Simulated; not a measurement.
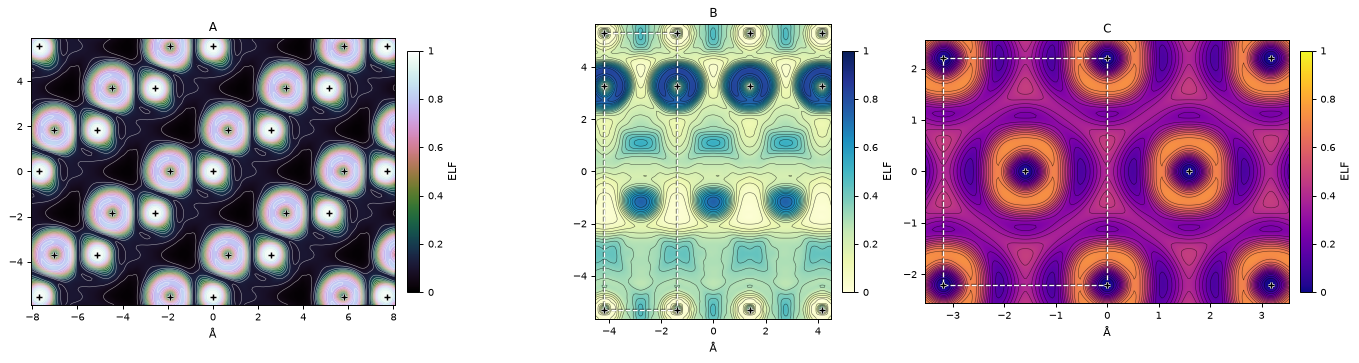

The electron localisation function of 3 systems, each on a plane through atoms (crosses mark nuclei in the plane).

Theory: DFT PBEsol, scalar-relativistic, plane waves, PAW.

System 1: CoO, the (110) plane of the conventional cell. Space group R3m; a cell that goes back to a database of computed crystals (as listed there, or changed since), not necessarily the ambient phase; computed pressure about −10 GPa in this cell; spin-polarised.

```cif
data_structure
_symmetry_space_group_name_H-M 'P 1'
_symmetry_Int_Tables_number 1
_cell_length_a 3.2044
_cell_length_b 3.2044
_cell_length_c 15.3988
_cell_angle_alpha 90.000
_cell_angle_beta 90.000
_cell_angle_gamma 120.000
_cell_volume 136.94
loop_
_atom_site_label
_atom_site_type_symbol
_atom_site_fract_x
_atom_site_fract_y
_atom_site_fract_z
_atom_site_occupancy
Co1 Co 0.66667 0.33333 0.33282 1
Co2 Co 0.33333 0.66667 0.66615 1
Co3 Co 0.00000 0.00000 0.99949 1
Co4 Co 0.33333 0.66667 0.16616 1
Co5 Co 0.00000 0.00000 0.49949 1
Co6 Co 0.66667 0.33333 0.83282 1
O1 O 0.33333 0.66667 0.04216 1
O2 O 0.00000 0.00000 0.37550 1
O3 O 0.66667 0.33333 0.70883 1
O4 O 0.66667 0.33333 0.20886 1
O5 O 0.33333 0.66667 0.54219 1
O6 O 0.00000 0.00000 0.87553 1
```

System 2: Ga₂O, the (010) plane of the conventional cell. Space group P-3m1; computed pressure about 25 GPa in this cell.

```xyz
6
Lattice="2.7821 0.0000 0.0000 -1.3910 2.4093 0.0000 0.0000 0.0000 10.5824" Properties=species:S:1:pos:R:3 pbc="T T T"
Ga    0.0000    0.0000    4.1374
Ga    0.0000    0.0000    6.4450
Ga    1.3910    0.8031    1.0860
Ga    0.0000    1.6062    9.4964
O     1.3910    0.8031    3.1006
O     0.0000    1.6062    7.4817
```

System 3: W, the (011) plane of the conventional cell. Space group I4/mmm; a structure from a database of computed crystals, not necessarily the ambient phase; changed on purpose from its base cell (uniaxial strain along a, b, c and atoms relaxed: -3.0 %); computed pressure about 4 GPa in this cell.

```
CELL_PARAMETERS angstrom
0.00000 0.00000 -3.18186
0.00000 3.18186 0.00000
3.05970 0.00000 0.00000
ATOMIC_POSITIONS crystal
W 0.00000 0.00000 0.00000
W 0.50000 0.50000 0.50000
```

> Which map belongs to which system?

Panel A is system 1, CoO: the plane holds Co and O. Co–O (1.91 Å): the ELF peaks at about 0.85 in the valence shell of O, 0.6 Å from its nucleus, and is about 0.20 at the midpoint (no localised pair shows between them). Panel B is system 2, Ga₂O: the plane holds Ga and O. Ga–O (2.01 Å): the ELF peaks at about 0.85 in the valence shell of O, 0.6 Å from its nucleus, and is about 0.25 at the midpoint (no shared electron pair shows on this line). Panel C is system 3, W: the plane holds W. W–W (2.72 Å): the ELF is about 0.35 at the midpoint.

Wall times: PBEsol cell relaxation (2 runs, 2 to 6 atoms), 81 s to 2.6 min each on 1 to 2 threads; PBEsol single point (4 atoms), 3 min on one thread. They ran on Intel Xeon at 2.5 GHz (Skylake/Cascade Lake). Launch command of the longest: `dft run input.yaml --threads 1 --pin off --max-ram 2560MiB --backend cpu --events-out ev --progress --plain --runs-dir out`. Each time covers all that its run computed. The hosts were shared, so the times are rough. The program was a development build.
